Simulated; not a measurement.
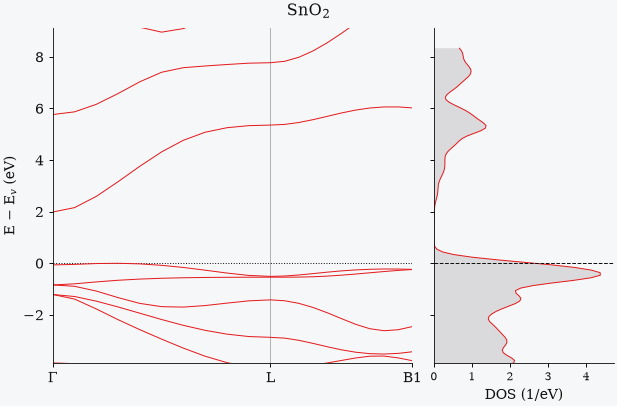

Band structure and density of states. Energies are counted from the top of the valence band. The DOS curve is built from the levels of the k mesh with Gaussians 0.55 eV wide, which also blur the band edges; ripples of that width can come from the mesh.

System: SnO₂, space group R-3m, 3 atoms in the primitive cell.

```xyz
3
Lattice="1.6171 0.9336 4.8006 -1.6171 0.9336 4.8006 0.0000 -1.8673 4.8006" Properties=species:S:1:pos:R:3 pbc="T T T"
Sn    0.0000    0.0000    7.2009
O     0.0000    0.0000   10.9861
O     0.0000    0.0000    3.4157
```

Computed with an electronic-structure code: PBE, all-electron LAPW, no spin polarisation, no spin-orbit coupling, 10×10×10 k mesh, Fermi-Dirac smearing of 0.05 eV.

> Metal, semiconductor or insulator, and what is the gap?

A semiconductor. The gap along this path is 1.99 eV and indirect, from the valence-band top between Γ and L to the conduction-band bottom at Γ; the smallest direct gap is 2.05 eV, at Γ. At Γ the top valence band lies only 0.06 eV lower.

> Where is the tallest peak of the filled states in the window?

Within the window shown, the tallest peak of the filled states lies 0.5 eV under the valence-band top, at about 4.4 states per eV and cell.

> How much do the top valence band and the lowest conduction band disperse along the path?

The top valence band spans 0.5 eV and the lowest conduction band 4.1 eV.

> What are the direct gaps at Γ, L and B1?

The direct gaps are 2.05 eV at Γ, 5.87 eV at L and 6.26 eV at B1.

LDA, GGA and most meta-GGA functionals understate gaps. The usual form of SnO2 is rutile. In reduced coordinates of the cell that was run, L is (0.5, 0, 0) and B1 is (0.5, 0.192, −0.192).

Cost: the PBE band structure behind this (3 atoms in its input) took 28 s of wall time on 2 threads of Intel Xeon at 2.7 GHz. Launch command: `dft run input.yaml --threads 2 --pin off --max-ram 6144MiB --backend cpu --events-out ev --progress --plain --runs-dir out`. The host was shared, so the time is rough. The program was a development build.
